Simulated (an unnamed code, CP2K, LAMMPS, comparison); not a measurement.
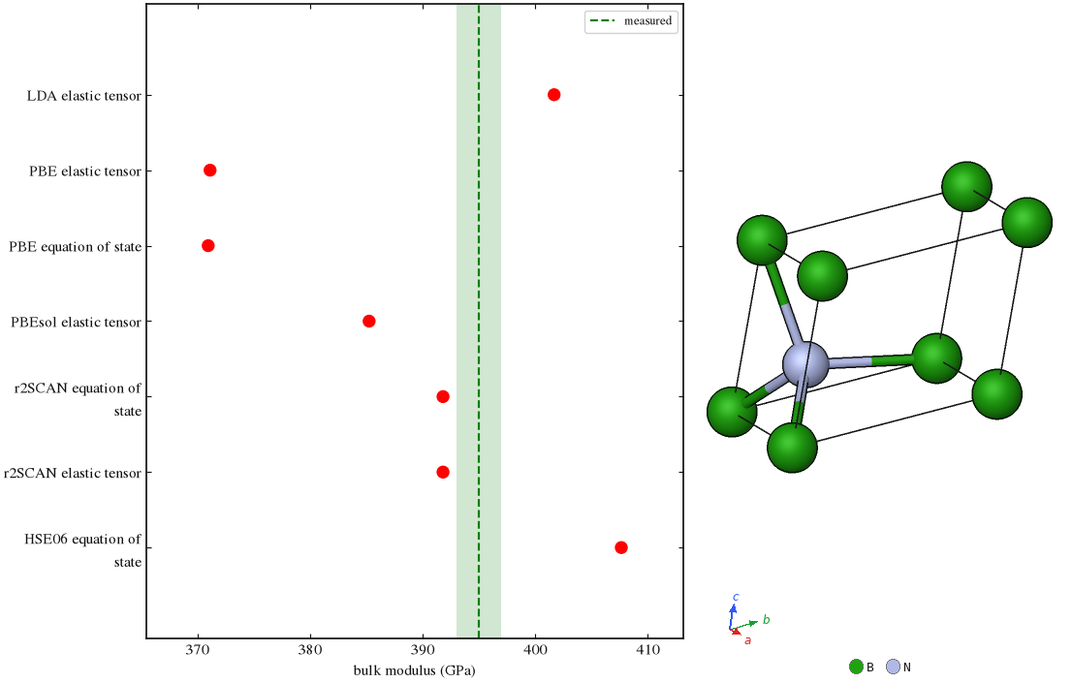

Plotted: bulk modulus by several levels of theory beside the measured value for BN (cubic zinc blende), space group F-43m (No. 216). The band shows the stated uncertainty of the measurement. The cell is drawn beside the plot.

Cell as given: a = 2.556 Å, b = 2.556 Å, c = 2.556 Å, α = 60.00°, β = 60.00°, γ = 60.00°; 2 atoms.

Computed with the unnamed code: density functional and related methods for the ideal system with static nuclei, beside a published experiment.

measurement temperature 300 K.

The measurement: equation-of-state measurement, Vinet fit; micron-sized cBN crystals, earlier experiment.

Settings: LDA elastic tensor: 420 eV, k mesh 12×12×12, own relaxed cell; PBE elastic tensor: 420 eV, k mesh 12×12×12, own relaxed cell; PBE equation of state: 420 eV, k mesh 12×12×12; PBEsol elastic tensor: 420 eV, k mesh 12×12×12, own relaxed cell; r2SCAN equation of state: 500 eV, k mesh 12×12×12; r2SCAN elastic tensor: 500 eV, k mesh 12×12×12, own relaxed cell; HSE06 equation of state: 420 eV, k mesh 6×6×6.

Where a cell is printed it is the start; the values come from the cell relaxed at the level named.

**What is the measured value?**

The measured value is 395 ± 2 GPa.

**Which level comes nearest, and how far is each from the measurement?**

About equally near: r2SCAN equation of state; r2SCAN elastic tensor. From nearest to farthest: r2SCAN equation of state 391.8 (−0.8 %); r2SCAN elastic tensor 391.8 (−0.8 %); LDA elastic tensor 401.7 (+1.7 %); PBEsol elastic tensor 385.3 (−2.5 %); HSE06 equation of state 407.6 (+3.2 %); PBE elastic tensor 371.1 (−6.0 %); PBE equation of state 371.0 (−6.1 %) (values in GPa).

**Do the levels err to one side?**

The measurement lies within the span of the levels.

Keep in mind: measured value quoted from an earlier experiment; about the measurement: literature value for micron-sized crystals, from another study; about the measurement and the calculation: same quantity of the same phase; isothermal at 300 K beside the static value; runs made as convergence tests (coarser mesh, lower cutoff, thinner slab) are left out here.

Notes kept with the whole set of runs made for this paper; some concern runs or levels that aren't shown here:
- Warning in the output of PBE, cutoff lowered to 240 eV elastic on 10×10×10: Warning: basis.ecutwfc = 240 eV is below the records' recommended 420 eV, and the density's cutoff is lower with it unless basis.ecutrho_ratio is high enough to keep the records' density cutoff: compare with a run at a higher cutoff
- Levels with a program named in square brackets are cheap methods (force fields, semi-empirical and tight-binding models, small bases), run as shipped; force fields were fitted by their makers to measured properties of such substances, so their agreement is no prediction.
- Some levels began from another cell of the same structure; their results are brought to the same axes.
- The PBE, cutoff lowered to 240 eV energy-volume fit is poor and is not used.
- The levels marked 'coarse k mesh' or 'cutoff lowered' are unconverged on purpose, to show what the saving costs.
- The runs used are flagged as follows: the cutoff lies below the one recommended for the datasets (PBE, cutoff lowered to 240 eV elastic on 10×10×10).

Run times: PBE cell relaxation in the unnamed code (3 runs), 0.49 to 2.5 s each on one thread; PBEsol cell relaxation in the unnamed code, 2.4 s on one thread; PBE+D3(BJ) cell relaxation in the unnamed code, 4.9 s on one thread; r2SCAN cell relaxation in the unnamed code, 18 s on one thread; LDA elastic-constant run in the unnamed code, 30 s on one thread; r2SCAN elastic-constant run in the unnamed code, 69 s on one thread. The times give a sense of scale, and aren't a controlled comparison. The hosts were shared, so the times are rough. The unnamed code was a development build.
